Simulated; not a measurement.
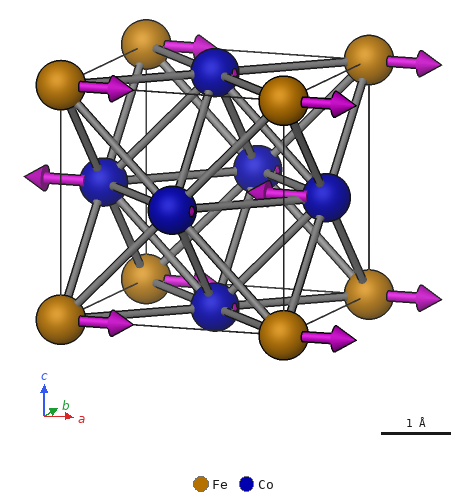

One vibrational mode of solid FeCo$_{3}$ at the zone centre. The purple arrows are the displacements of the atoms (eigenvector over the root of the mass), of arbitrary overall length and sign. A ball-and-stick model of the cell of the calculation, seen slightly off an axis.

All numbers below come from an electronic-structure code, DFT PBEsol, scalar-relativistic, plane waves, PAW. Settings: plane-wave cutoff 420 eV; k-point mesh 12 × 12 × 12; occupations gaussian; smearing width 0.2 eV; collinear spin.

The frequencies depend somewhat on the k-mesh and the smearing.

**What mode is this, and where does it lie in the spectrum?**

This is the T₁u mode (triply degenerate; one member of the set is drawn) at 25.6 meV, the lowest optical level, infrared-active by symmetry. All motion is along a; the kinetic energy is shared as Co 58 %, Fe 42 %. In this calculation the crystal has no gap, so free carriers would screen its infrared response.

Timing: the PBEsol phonon run behind this took 2.8 min on 2 threads of virtual AMD Turin (Zen 5), with a peak memory of 3.4 GiB. The host was shared with other jobs. The program was a development build.
